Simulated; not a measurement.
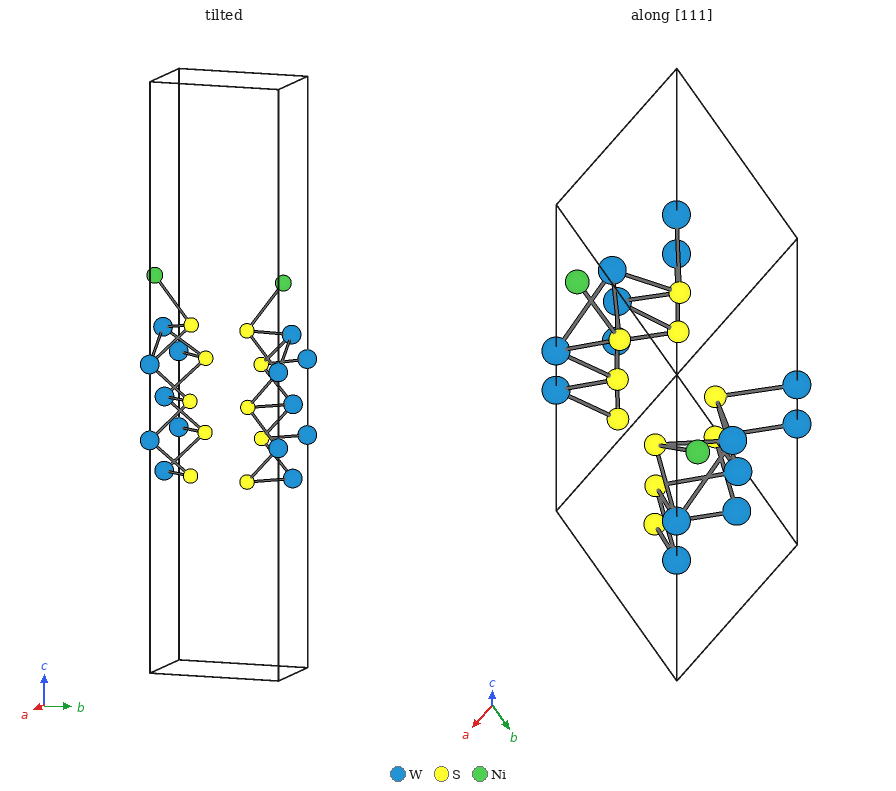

The crystal in a ball-and-stick representation, seen slightly off an axis and along [111]. Lines trace the edges of the simulation cell. Cell: a = 5.468 Å, b = 6.308 Å, c = 25.314 Å, α = 90.00°, β = 90.00°, γ = 73.20°.

Caption:

Chemical formula NiW5S10. The cell comprises 1 formula unit: 1 Ni, 5 W, 10 S.

The model was built from a structure based on an entry of the Crystallography Open Database, from which, or from its relaxed cell, a slab was cut and an adsorbate added. Earlier steps of the study, as a rule a relaxation of our own, may have changed the cell and positions, so they can lie some per cent off the listed ones. It was set up as input for a calculation with the program.

Time and hardware: the PBE+D3(BJ) relaxation behind this was stopped at its time limit after 9.6 min of wall time on 2 threads of Arm Neoverse V2. Shared host; development build.
